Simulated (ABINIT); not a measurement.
**Geometry relaxation, with input and output: ZrC (part 2 of 3)**

ZrC (4 atoms in the cell); Kohn-Sham DFT of a periodic cell, PBEsol, unnamed-code PAW PBE default generated set, frozen core, no spin polarisation (ABINIT 10.8.3); cutoff 419.06 eV, 7×7×4 k-mesh, fermi-dirac of 0.05 eV. The structure derives from a Materials Project entry.

Geometry of the input (Å; fractional positions):
```
3.3915  0.0000  0.0000
-1.6957  2.9371  0.0000
0.0000  0.0000  5.2901
Zr 0.6667  0.3333  0.7500
Zr 0.3333  0.6667  0.2500
C  0.0000  0.0000  0.5000
C  0.0000  0.0000  0.0000
```

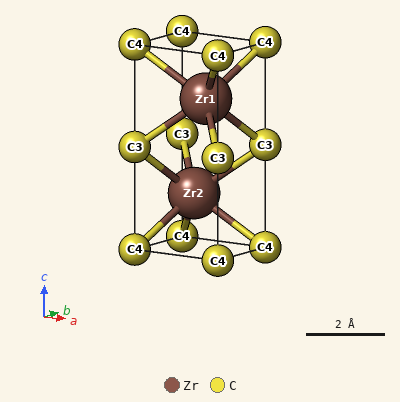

**Figure 1.** The starting structure (ball-and-stick view of the cell of the calculation, seen slightly off an axis; atoms are numbered from 1 in the order of the input). An atom can appear more than once, as a periodic image.

Log, continued:
```
     iter   Etot(hartree)      deltaE(h)  residm     nres2
 ETOT  1  -106.56448054207    -1.066E+02 2.966E-01 7.862E-01
 ETOT  2  -106.56277545694     1.705E-03 1.485E-04 5.311E-02
 ETOT  3  -106.56268976544     8.569E-05 1.328E-05 9.660E-03
 ETOT  4  -106.56266305187     2.671E-05 2.522E-05 1.574E-03
 ETOT  5  -106.56265821657     4.835E-06 6.651E-06 1.753E-05
 ETOT  6  -106.56265825550    -3.894E-08 1.264E-05 2.979E-06
 ETOT  7  -106.56265824917     6.339E-09 3.702E-06 1.390E-07
 ETOT  8  -106.56265824899     1.762E-10 7.802E-06 1.059E-08
 ETOT  9  -106.56265824895     3.561E-11 2.316E-06 3.001E-10
 ETOT 10  -106.56265824895    -3.268E-13 4.861E-06 1.597E-11

 At SCF step   10       nres2   =  1.60E-11 < tolvrs=  1.00E-10 =>converged.

 Cartesian components of stress tensor (hartree/bohr^3)
  sigma(1 1)=  1.23394400E-04  sigma(3 2)=  0.00000000E+00
  sigma(2 2)=  1.23394400E-04  sigma(3 1)=  0.00000000E+00
  sigma(3 3)=  3.21085582E-05  sigma(2 1)=  0.00000000E+00

--- !ResultsGS
iteration_state: {dtset: 1, itime: 2, icycle: 1, }
comment   : Summary of ground state results
lattice_vectors:
- [  6.3499593,   0.0000000,   0.0000000, ]
- [ -3.1749797,   5.4992261,   0.0000000, ]
- [  0.0000000,   0.0000000,   9.9411214, ]
lattice_lengths: [   6.34996,    6.34996,    9.94112, ]
lattice_angles: [ 90.000,  90.000, 120.000, ] # degrees, (23, 13, 12)
lattice_volume:   3.4714258E+02
convergence: {deltae: -3.268E-13, res2:  1.597E-11, residm:  4.861E-06, diffor: null, }
etotal    :  -1.06562658E+02
entropy   :   0.00000000E+00
fermie    :   3.53903320E-01
cartesian_stress_tensor: # hartree/bohr^3
- [  1.23394400E-04,   0.00000000E+00,   0.00000000E+00, ]
- [  0.00000000E+00,   1.23394400E-04,   0.00000000E+00, ]
- [  0.00000000E+00,   0.00000000E+00,   3.21085582E-05, ]
pressure_GPa:  -2.7351E+00
xred      :
- [  6.6667E-01,   3.3333E-01,   7.5000E-01, Zr]
- [  3.3333E-01,   6.6667E-01,   2.5000E-01, Zr]
- [  5.4629E-31,   2.7314E-31,   5.0000E-01,  C]
- [  5.4629E-31,   2.7314E-31,   0.0000E+00,  C]
cartesian_forces: # hartree/bohr
- [ -0.00000000E+00,  -0.00000000E+00,  -0.00000000E+00, ]
- [ -0.00000000E+00,  -0.00000000E+00,  -0.00000000E+00, ]
- [ -0.00000000E+00,  -0.00000000E+00,  -0.00000000E+00, ]
- [ -0.00000000E+00,  -0.00000000E+00,  -0.00000000E+00, ]
force_length_stats: {min:   0.00000000E+00, max:   0.00000000E+00, mean:   0.00000000E+00, }
...

 Integrated electronic density in atomic spheres:
 ------------------------------------------------
 Atom  Sphere_radius  Integrated_density
    1        2.63806         10.30977238
    2        2.63806         10.30977238
    3        2.00311          3.77938934
    4        2.00311          3.77938934

---OUTPUT-----------------------------------------------------------------------

 Cartesian coordinates (xcart) [bohr]
  3.17497965081701E+00  1.83307535606396E+00  7.45584102453774E+00
  2.34995700736892E-16  3.66615071212792E+00  2.48528034151258E+00
  2.60168548617767E-30  1.50208381579702E-30  4.97056068302516E+00
  2.60168548617767E-30  1.50208381579702E-30  0.00000000000000E+00
 Reduced coordinates (xred)
  6.66666666666667E-01  3.33333333333333E-01  7.50000000000000E-01
  3.33333333333333E-01  6.66666666666667E-01  2.50000000000000E-01
  5.46289167661916E-31  2.73144583832484E-31  5.00000000000000E-01
  5.46289167661916E-31  2.73144583832484E-31  0.00000000000000E+00
 Cartesian forces (fcart) [Ha/bohr]; max,rms= 0.00000E+00 0.00000E+00 (free atoms)
 -0.00000000000000E+00 -0.00000000000000E+00 -0.00000000000000E+00
 -0.00000000000000E+00 -0.00000000000000E+00 -0.00000000000000E+00
 -0.00000000000000E+00 -0.00000000000000E+00 -0.00000000000000E+00
 -0.00000000000000E+00 -0.00000000000000E+00 -0.00000000000000E+00
 Gradient of E wrt nuclear positions in reduced coordinates (gred)
  0.00000000000000E+00 -0.00000000000000E+00  0.00000000000000E+00
  0.00000000000000E+00 -0.00000000000000E+00  0.00000000000000E+00
  0.00000000000000E+00 -0.00000000000000E+00  0.00000000000000E+00
  0.00000000000000E+00 -0.00000000000000E+00  0.00000000000000E+00
 Scale of Primitive Cell (acell) [bohr]
  6.34995930163403E+00  6.34995930161629E+00  9.94112136605032E+00
 Real space primitive translations (rprimd) [bohr]
  6.34995930163403E+00  0.00000000000000E+00  0.00000000000000E+00
 -3.17497965081701E+00  5.49922606819188E+00  0.00000000000000E+00
  0.00000000000000E+00  0.00000000000000E+00  9.94112136605032E+00
 Unitary Cell Volume (ucvol) [Bohr^3]=  3.47142583479042E+02
 Angles (23,13,12)= [degrees]
  9.00000000000000E+01  9.00000000000000E+01  1.20000000000092E+02
 Lengths [Bohr]
  6.34995930163403E+00  6.34995930161629E+00  9.94112136605032E+00
 Stress tensor in cartesian coordinates (strten) [Ha/bohr^3]
  1.23394400354599E-04  0.00000000000000E+00  0.00000000000000E+00
  0.00000000000000E+00  1.23394400495240E-04  0.00000000000000E+00
  0.00000000000000E+00  0.00000000000000E+00  3.21085581558196E-05
 Total energy (etotal) [Ha]= -1.06562658248954E+02

 Difference of energy with previous step (new-old):
           Absolute (Ha)=-1.62640E-03
           Relative     =-1.52625E-05

--- Iteration: ( 3/50) Internal Cycle: (1/1)
--------------------------------------------------------------------------------

---SELF-CONSISTENT-FIELD CONVERGENCE--------------------------------------------

--- !BeginCycle
iteration_state: {dtset: 1, itime: 3, icycle: 1, }
solver: {iscf: 17, nstep: 80, nline: 4, wfoptalg: 10, }
tolerances: {tolvrs: 1.00E-10, }
...

     iter   Etot(hartree)      deltaE(h)  residm     nres2
 ETOT  1  -106.56347856093    -1.066E+02 2.526E-03 2.523E-01
 ETOT  2  -106.56295479397     5.238E-04 4.807E-05 1.587E-02
 ETOT  3  -106.56292986144     2.493E-05 2.209E-06 2.636E-03
 ETOT  4  -106.56292344990     6.412E-06 1.646E-06 4.915E-04
 ETOT  5  -106.56292189935     1.551E-06 1.073E-06 5.946E-06
 ETOT  6  -106.56292191319    -1.384E-08 7.223E-07 9.440E-07
 ETOT  7  -106.56292191103     2.162E-09 5.328E-07 6.496E-08
 ETOT  8  -106.56292191093     9.636E-11 3.989E-07 2.834E-09
 ETOT  9  -106.56292191092     8.455E-12 3.280E-07 1.977E-10
 ETOT 10  -106.56292191093    -1.563E-13 2.559E-07 2.637E-11

 At SCF step   10       nres2   =  2.64E-11 < tolvrs=  1.00E-10 =>converged.

 Cartesian components of stress tensor (hartree/bohr^3)
  sigma(1 1)=  7.89549267E-06  sigma(3 2)=  0.00000000E+00
  sigma(2 2)=  7.89549282E-06  sigma(3 1)=  0.00000000E+00
  sigma(3 3)= -4.65571632E-05  sigma(2 1)=  0.00000000E+00

--- !ResultsGS
iteration_state: {dtset: 1, itime: 3, icycle: 1, }
comment   : Summary of ground state results
lattice_vectors:
- [  6.3129491,   0.0000000,   0.0000000, ]
- [ -3.1564746,   5.4671743,   0.0000000, ]
- [  0.0000000,   0.0000000,   9.9255979, ]
lattice_lengths: [   6.31295,    6.31295,    9.92560, ]
lattice_angles: [ 90.000,  90.000, 120.000, ] # degrees, (23, 13, 12)
lattice_volume:   3.4257202E+02
convergence: {deltae: -1.563E-13, res2:  2.637E-11, residm:  2.559E-07, diffor: null, }
etotal    :  -1.06562922E+02
entropy   :   0.00000000E+00
fermie    :   3.59205087E-01
cartesian_stress_tensor: # hartree/bohr^3
- [  7.89549267E-06,   0.00000000E+00,   0.00000000E+00, ]
- [  0.00000000E+00,   7.89549282E-06,   0.00000000E+00, ]
- [  0.00000000E+00,   0.00000000E+00,  -4.65571632E-05, ]
pressure_GPa:   3.0172E-01
xred      :
- [  6.6667E-01,   3.3333E-01,   7.5000E-01, Zr]
- [  3.3333E-01,   6.6667E-01,   2.5000E-01, Zr]
- [  5.5494E-31,   2.7747E-31,   5.0000E-01,  C]
- [  5.5494E-31,   2.7747E-31,   0.0000E+00,  C]
cartesian_forces: # hartree/bohr
- [  5.33159141E-30,   9.23458721E-30,  -0.00000000E+00, ]
- [  5.33159141E-30,  -1.53909787E-29,  -0.00000000E+00, ]
- [ -5.33159141E-30,   3.07819574E-30,  -0.00000000E+00, ]
- [ -5.33159141E-30,   3.07819574E-30,  -0.00000000E+00, ]
force_length_stats: {min:   6.15639147E-30, max:   1.62882808E-29, mean:   9.81606164E-30, }
...

 Integrated electronic density in atomic spheres:
 ------------------------------------------------
 Atom  Sphere_radius  Integrated_density
    1        2.63806         10.34714019
    2        2.63806         10.34714019
    3        2.00311          3.80455938
    4        2.00311          3.80455938

---OUTPUT-----------------------------------------------------------------------

 Cartesian coordinates (xcart) [bohr]
  3.15647455826471E+00  1.82239143589755E+00  7.44419845758903E+00
 -5.06522634334838E-16  3.64478287179510E+00  2.48139948586301E+00
  2.62748555296421E-30  1.51697949130139E-30  4.96279897172602E+00
  2.62748555296421E-30  1.51697949130139E-30  0.00000000000000E+00
 Reduced coordinates (xred)
  6.66666666666667E-01  3.33333333333333E-01  7.50000000000000E-01
  3.33333333333333E-01  6.66666666666667E-01  2.50000000000000E-01
  5.54940964350974E-31  2.77470482177037E-31  5.00000000000000E-01
  5.54940964350974E-31  2.77470482177037E-31  0.00000000000000E+00
 Cartesian forces (fcart) [Ha/bohr]; max,rms= 1.53910E-29 6.15639E-30 (free atoms)
  5.33159141126319E-30  9.23458720954009E-30 -0.00000000000000E+00
  5.33159141126319E-30 -1.53909786825668E-29 -0.00000000000000E+00
 -5.33159141126319E-30  3.07819573651336E-30 -0.00000000000000E+00
 -5.33159141126319E-30  3.07819573651336E-30 -0.00000000000000E+00
 Gradient of E wrt nuclear positions in reduced coordinates (gred)
 -3.36580652894298E-29 -3.36580652894298E-29 -0.00000000000000E+00
 -3.36580652894298E-29  1.00974195868289E-28 -0.00000000000000E+00
  3.36580652894298E-29 -3.36580652894298E-29 -0.00000000000000E+00
  3.36580652894298E-29 -3.36580652894298E-29 -0.00000000000000E+00
 Scale of Primitive Cell (acell) [bohr]
  6.31294911652942E+00  6.31294911651179E+00  9.92559794345204E+00
 Real space primitive translations (rprimd) [bohr]
  6.31294911652942E+00  0.00000000000000E+00  0.00000000000000E+00
 -3.15647455826471E+00  5.46717430769265E+00  0.00000000000000E+00
  0.00000000000000E+00  0.00000000000000E+00  9.92559794345204E+00
 Unitary Cell Volume (ucvol) [Bohr^3]=  3.42572020081679E+02
 Angles (23,13,12)= [degrees]
  9.00000000000000E+01  9.00000000000000E+01  1.20000000000092E+02
 Lengths [Bohr]
  6.31294911652942E+00  6.31294911651179E+00  9.92559794345204E+00
 Stress tensor in cartesian coordinates (strten) [Ha/bohr^3]
  7.89549267405515E-06  0.00000000000000E+00  0.00000000000000E+00
  0.00000000000000E+00  7.89549281758270E-06  0.00000000000000E+00
  0.00000000000000E+00  0.00000000000000E+00 -4.65571631602345E-05
 Total energy (etotal) [Ha]= -1.06562921910925E+02

 Difference of energy with previous step (new-old):
           Absolute (Ha)=-2.63662E-04
           Relative     =-2.47424E-06

--- Iteration: ( 4/50) Internal Cycle: (1/1)
--------------------------------------------------------------------------------

---SELF-CONSISTENT-FIELD CONVERGENCE--------------------------------------------

--- !BeginCycle
iteration_state: {dtset: 1, itime: 4, icycle: 1, }
solver: {iscf: 17, nstep: 80, nline: 4, wfoptalg: 10, }
tolerances: {tolvrs: 1.00E-10, }
...

     iter   Etot(hartree)      deltaE(h)  residm     nres2
 ETOT  1  -106.56295131159    -1.066E+02 1.055E-05 2.849E-03
 ETOT  2  -106.56294217933     9.132E-06 1.060E-07 1.963E-04
 ETOT  3  -106.56294160584     5.735E-07 1.200E-07 8.736E-06
 ETOT  4  -106.56294159232     1.352E-08 6.219E-08 1.803E-06
 ETOT  5  -106.56294158752     4.801E-09 9.694E-08 3.444E-08
 ETOT  6  -106.56294158756    -4.756E-11 4.067E-08 1.473E-09
 ETOT  7  -106.56294158756     2.871E-12 1.052E-07 1.074E-10
 ETOT  8  -106.56294158756     0.000E+00 3.929E-08 3.787E-12

 At SCF step    8       nres2   =  3.79E-12 < tolvrs=  1.00E-10 =>converged.

 Cartesian components of stress tensor (hartree/bohr^3)
  sigma(1 1)=  4.55316889E-06  sigma(3 2)=  0.00000000E+00
  sigma(2 2)=  4.55316903E-06  sigma(3 1)=  0.00000000E+00
  sigma(3 3)= -3.45324838E-05  sigma(2 1)=  0.00000000E+00

--- !ResultsGS
iteration_state: {dtset: 1, itime: 4, icycle: 1, }
comment   : Summary of ground state results
lattice_vectors:
- [  6.3097242,   0.0000000,   0.0000000, ]
- [ -3.1548621,   5.4643815,   0.0000000, ]
- [  0.0000000,   0.0000000,   9.9381105, ]
lattice_lengths: [   6.30972,    6.30972,    9.93811, ]
lattice_angles: [ 90.000,  90.000, 120.000, ] # degrees, (23, 13, 12)
lattice_volume:   3.4265353E+02
convergence: {deltae:  0.000E+00, res2:  3.787E-12, residm:  3.929E-08, diffor: null, }
etotal    :  -1.06562942E+02
entropy   :   0.00000000E+00
fermie    :   3.59161102E-01
cartesian_stress_tensor: # hartree/bohr^3
- [  4.55316889E-06,   0.00000000E+00,   0.00000000E+00, ]
- [  0.00000000E+00,   4.55316903E-06,   0.00000000E+00, ]
- [  0.00000000E+00,   0.00000000E+00,  -3.45324838E-05, ]
pressure_GPa:   2.4935E-01
xred      :
- [  6.6667E-01,   3.3333E-01,   7.5000E-01, Zr]
- [  3.3333E-01,   6.6667E-01,   2.5000E-01, Zr]
- [  8.6046E-33,   8.3423E-31,   5.0000E-01,  C]
- [  8.6046E-33,   8.3423E-31,   0.0000E+00,  C]
cartesian_forces: # hartree/bohr
- [ -4.53416894E-29,  -2.61780366E-29,  -0.00000000E+00, ]
- [  5.06760058E-29,   2.92578056E-29,  -0.00000000E+00, ]
- [ -2.66715820E-30,  -1.53988450E-30,  -0.00000000E+00, ]
- [ -2.66715820E-30,  -1.53988450E-30,  -0.00000000E+00, ]
force_length_stats: {min:   3.07976901E-30, max:   5.85156111E-29, mean:   2.92578056E-29, }
...

 Integrated electronic density in atomic spheres:
 ------------------------------------------------
 Atom  Sphere_radius  Integrated_density
    1        2.63806         10.34476858
    2        2.63806         10.34476858
    3        2.00311          3.80486361
    4        2.00311          3.80486361

---OUTPUT-----------------------------------------------------------------------

 Cartesian coordinates (xcart) [bohr]
  3.15486210312875E+00  1.82146048449075E+00  7.45358287552382E+00
 -2.10582506756003E-16  3.64292096898150E+00  2.48452762517461E+00
 -2.57757626912983E-30  4.55853122522671E-30  4.96905525034922E+00
 -2.57757626912983E-30  4.55853122522671E-30  0.00000000000000E+00
 Reduced coordinates (xred)
  6.66666666666667E-01  3.33333333333333E-01  7.50000000000000E-01
  3.33333333333333E-01  6.66666666666667E-01  2.50000000000000E-01
  8.60464880859295E-33  8.34226392143627E-31  5.00000000000000E-01
  8.60464880859295E-33  8.34226392143627E-31  0.00000000000000E+00
 Cartesian forces (fcart) [Ha/bohr]; max,rms= 5.06760E-29 2.27013E-29 (free atoms)
 -4.53416893683606E-29 -2.61780365624329E-29 -0.00000000000000E+00
  5.06760057646383E-29  2.92578055697779E-29 -0.00000000000000E+00
 -2.66715819813886E-30 -1.53988450367252E-30 -0.00000000000000E+00
 -2.66715819813886E-30 -1.53988450367252E-30 -0.00000000000000E+00
 Gradient of E wrt nuclear positions in reduced coordinates (gred)
  2.86093554960154E-28  4.28576572991083E-45  0.00000000000000E+00
 -3.19751620249583E-28 -3.22819826143942E-44 -0.00000000000000E+00
  1.68290326447149E-29  5.59031765629278E-45  0.00000000000000E+00
  1.68290326447149E-29  5.59031765629278E-45  0.00000000000000E+00
 Scale of Primitive Cell (acell) [bohr]
  6.30972420625751E+00  6.30972420623988E+00  9.93811050069843E+00
 Real space primitive translations (rprimd) [bohr]
  6.30972420625751E+00  0.00000000000000E+00  0.00000000000000E+00
 -3.15486210312875E+00  5.46438145347226E+00  0.00000000000000E+00
  0.00000000000000E+00  0.00000000000000E+00  9.93811050069843E+00
 Unitary Cell Volume (ucvol) [Bohr^3]=  3.42653527341218E+02
 Angles (23,13,12)= [degrees]
  9.00000000000000E+01  9.00000000000000E+01  1.20000000000092E+02
 Lengths [Bohr]
  6.30972420625751E+00  6.30972420623989E+00  9.93811050069843E+00
 Stress tensor in cartesian coordinates (strten) [Ha/bohr^3]
  4.55316889136359E-06  0.00000000000000E+00  0.00000000000000E+00
  0.00000000000000E+00  4.55316903481134E-06  0.00000000000000E+00
  0.00000000000000E+00  0.00000000000000E+00 -3.45324837883500E-05
 Total energy (etotal) [Ha]= -1.06562941587561E+02

 Difference of energy with previous step (new-old):
           Absolute (Ha)=-1.96766E-05
           Relative     =-1.84648E-07

--- Iteration: ( 5/50) Internal Cycle: (1/1)
--------------------------------------------------------------------------------

---SELF-CONSISTENT-FIELD CONVERGENCE--------------------------------------------

--- !BeginCycle
iteration_state: {dtset: 1, itime: 5, icycle: 1, }
solver: {iscf: 17, nstep: 80, nline: 4, wfoptalg: 10, }
tolerances: {tolvrs: 1.00E-10, }
...

     iter   Etot(hartree)      deltaE(h)  residm     nres2
 ETOT  1  -106.56302981255    -1.066E+02 2.763E-05 1.966E-02
 ETOT  2  -106.56296730546     6.251E-05 3.155E-07 1.347E-03
 ETOT  3  -106.56296347584     3.830E-06 3.568E-07 8.310E-05
 ETOT  4  -106.56296330457     1.713E-07 3.235E-07 1.508E-05
 ETOT  5  -106.56296326113     4.344E-08 4.462E-07 4.960E-07
 ETOT  6  -106.56296326142    -2.906E-10 3.522E-07 1.896E-08
 ETOT  7  -106.56296326138     3.625E-11 5.022E-07 1.585E-09
 ETOT  8  -106.56296326138    -5.684E-13 3.925E-07 6.255E-11
```

Time and hardware: the PBEsol cell relaxation behind this (4 atoms in its input) took 97 s (wall time) on 4 MPI ranks of Arm Neoverse V2. Command: `mpirun --bind-to none -np 4 abinit run.abi > log 2>&1`. The host was shared with other jobs.
